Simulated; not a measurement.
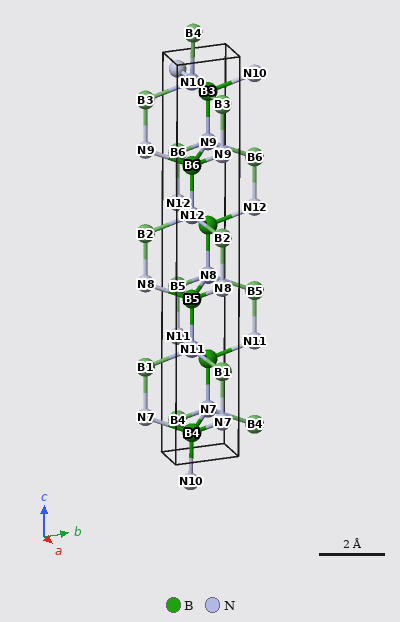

The structure (ball-and-stick view of the cell of the calculation, seen slightly off an axis; neighbours outside the cell are drawn fainter; atoms are numbered from 1 in the order of the input). An atom can appear more than once, as a periodic image. Near neighbours in the periodic cell (some may lie outside the picture): B has 4 N at 1.57 to 1.60 Å; N has 4 B at 1.57 to 1.60 Å.

# Mending a single-point calculation on BN

System: BN (12 atoms in the cell).
Method of the first run: DFT, PBE, plane waves, PAW.

The structure derives from a Materials Project entry. Text and figures count atoms from 1; the logs count them from 0 in places.

## The input, the first run
```yaml
crystal:
  lattice:
    - [-2.5539396017, 0.0, 0.0]
    - [1.2769698009, -2.2117765748, 0.0]
    - [-0.2553939602, 0.0, 12.680565]
  atoms:
    - { symbol: B, position: [0.3104292, 0.6666666667, 0.2290413333] }
    - { symbol: B, position: [0.2770958667, 0.6666666667, 0.5623746667] }
    - { symbol: B, position: [0.2437625333, 0.6666666667, 0.895708] }
    - { symbol: B, position: [0.6604292, 0.3333333333, 0.0623746667] }
    - { symbol: B, position: [0.6270958667, 0.3333333333, 0.395708] }
    - { symbol: B, position: [0.5937625333, 0.3333333333, 0.7290413333] }
    - { symbol: "N", position: [0.3229108, 0.6666666667, 0.1042253333] }
    - { symbol: "N", position: [0.2895774667, 0.6666666667, 0.4375586667] }
    - { symbol: "N", position: [0.2562441333, 0.6666666667, 0.770892] }
    - { symbol: "N", position: [0.5729108, 0.3333333333, 0.9375586667] }
    - { symbol: "N", position: [0.6395774667, 0.3333333333, 0.270892] }
    - { symbol: "N", position: [0.6062441333, 0.3333333333, 0.6042253333] }
basis:
  ecutwfc: "520 ev"
kpoints:
  mp_grid: { grid: [10, 10, 2] }
hamiltonian:
  xc: pbe
scf:
  occupations: { method: gaussian, width: 0.05 }
  max_iter: 60
output:
  forces: true
  eigenvalues: true
  stress: true
```

Launched with:
```bash
dft run input.yaml --threads 2 --pin off --max-ram 5120MiB --backend cpu --events-out ev --progress --plain --runs-dir out
```

Hardware: 2 threads of Arm Neoverse V2, 24 GiB of memory available, shared host.

## Output (the first run)
```
Error: YAML parse error: error: line 20 column 12: unknown unit factor `ev` — a unit is read by its exact case: `eV` is a unit here, `ev` is not
  --> <input>:20:12
   |
18 |     - { symbol: "N", position: [0.6062441333, 0.3333333333, 0.6042253333] }
19 | basis:
20 |   ecutwfc: "520 ev"
   |            ^ unknown unit factor `ev` — a unit is read by its exact case: `eV` is a unit here, `ev` is not
21 | kpoints:
22 |   mp_grid: { grid: [10, 10, 2] }
   |
```

### Diagnose this run and give a change of the input that cures it.

The input was spoiled on purpose: a cutoff in the wrong unit (`basis.ecutwfc`). The program refused the input: “YAML parse error: error: line 20 column 12: unknown unit factor `ev` — a unit is read by its exact case: `eV` is a unit here, `ev` is not --> <input>:20:12 | 18 | - { symbol: "N", position: [0.6062441333, 0.3333333333, 0.6042253333] } 19 | basis: 20 | ecutwfc: "520 ev" | ^ unknown unit factor `ev` — a unit is read by …”

A run of the same system that converges differs from this input as follows (lines with − go, lines with + come):
```diff
-  ecutwfc: "520 ev"
+  ecutwfc: 420
-  max_iter: 60
```

## Output, shortened to warnings, some set-up lines, iterations and results (the second run)
```
Basis set: ecut = 420 eV, 1427 PW (Γ), exchange–correlation on 36×36×180 points (8 copies of the dense FFT grid, shifted against one another)
Symmetry: 1 space group operations
k-points: 104 of 200 (time reversal used)
Initial density: superposition of atomic densities (neutral atoms: chi_scale 0, normalization atom), corrected by the library's trained network
[...]
SCF iter   1: F=—  HF=-3253.259070 eV  |F-HF|=—  |Δ(HF+E_count)|=         —  Δρ=3.04e-3  dr2=4.39e-3  ethr=1.77e-3  ⟨swp⟩=6.2  Hψ=17359  notcnv=0  defer=77
SCF iter   2: F=—  HF=-3253.259895 eV  |F-HF|=—  |Δ(HF+E_count)|=   8.25e-4  Δρ=1.00e-3  dr2=4.36e-4  ethr=9.14e-6  ⟨swp⟩=2.4  Hψ=6713  notcnv=0  defer=199
SCF iter   3: F=—  HF=-3253.260282 eV  |F-HF|=—  |Δ(HF+E_count)|=   3.88e-4  Δρ=3.22e-4  dr2=4.59e-5  ethr=9.08e-7  ⟨swp⟩=2.9  Hψ=5582  notcnv=0  defer=24
SCF iter   4: F=—  HF=-3253.260242 eV  |F-HF|=—  |Δ(HF+E_count)|=   3.97e-5  Δρ=4.45e-5  dr2=1.07e-6  ethr=9.56e-8  ⟨swp⟩=2.0  Hψ=5213  notcnv=0  defer=24
SCF iter   5: F=-3253.260243 eV  HF=-3253.260243 eV  |F-HF|=5.33e-8  |Δ(HF+E_count)|=   3.76e-7  Δρ=9.21e-6  dr2=7.69e-8  ethr=2.23e-9  ⟨swp⟩=2.0  Hψ=5222  notcnv=0  defer=24
SCF iter   6: F=-3253.260243 eV  HF=-3253.260243 eV  |F-HF|=1.43e-9  |Δ(HF+E_count)|=   1.68e-8  Δρ=2.55e-6  dr2=3.78e-9  ethr=1.60e-10  ⟨swp⟩=8.0  Hψ=14844  notcnv=0
SCF 1 converged in 6 iterations: F = -3253.260243 eV  dr2 = 3.78e-9
SCF converged after 6 iterations
Free energy (F): -3253.260243 eV
Harris-Foulkes:  -3253.260243 eV  (|F-HF|=1.43e-9)
Internal energy: -3253.260243 eV  (E = F + TS)
E sigma→0 (E₀):  -3253.260243 eV
Fermi energy:    13.878526 eV
--- Per-component energies (eV) ---
  E_band       = 153.551875
  E_kinetic    = 1110.162656
  E_local      = -1062.279801  (includes V_loc(G=0)·N_el)
  E_nonlocal   = 339.117398
  E_hartree    = 298.547848
  E_xc         = -559.857430
  E_vxc        = -696.314837  (∫ρ·V_xc dr)
  E_paw        = -1238.315452  (= ΣΔE_a)
  E_vpaw       = -134.230361  (= ΣTr[D̂ρ^β])
  E_aug_tail   = 0.000607  (compensation charges beyond the density's cutoff)
  E_ewald      = -2140.636069
  E_smearing   = -0.000000  (= −TS)
  E_closure    = -0.000000  (closes the sum)
  Σ components = -3253.260243   (vs F -3253.260243, Δ=0.00e0)
--- Forces (eV/Å), atoms counted from 1 ---
  atom   1  B      0.08343915    -0.01549643     0.04864701
  atom   2  B     -0.00061403    -0.00001181     0.03320436
  atom   3  B     -0.07187388    -0.05292138     0.01634785
  atom   4  B      1.26605856     0.01968195    -0.02525762
  atom   5  B      0.00126869    -0.00094793     0.03369323
  atom   6  B     -0.01273910     0.00066901     0.03444868
  atom   7  N      0.11074254    -0.06749695     0.03074646
  atom   8  N      0.00055519    -0.00004738    -0.03313927
  atom   9  N     -0.07526717     0.00483628    -0.05156143
  atom  10  N     -1.30398903     0.11399992    -0.02133431
  atom  11  N      0.00368293    -0.00235395    -0.03187419
  atom  12  N     -0.00126194     0.00008819    -0.03391385
  max |Σ_I F_I| component: 6.91e-6 eV/Å
--- Stress (GPa, compression-positive) ---
       -0.574246      -0.671850       6.298084
       -0.671857       0.358220      -0.378005
        6.298086      -0.378009      -0.080604
  P = ⅓ Tr σ = -0.0989 GPa (-0.989 kbar)
```

## The two runs side by side

| quantity | the first run | the second run |
| --- | --- | --- |
| outcome | refused | converged |
| free energy per atom (eV) | – | −271.1050 |
| gap on the mesh (eV) | – | 5.29 |
| pressure (GPa) | – | −0.10 |
| volume per atom (Å³) | – | 5.97 |
| largest force (eV/Å) | – | 1.309 |
| SCF iterations | – | 6 |
| irreducible k-points | – | 104 |
| plane waves at Γ | – | 1427 |
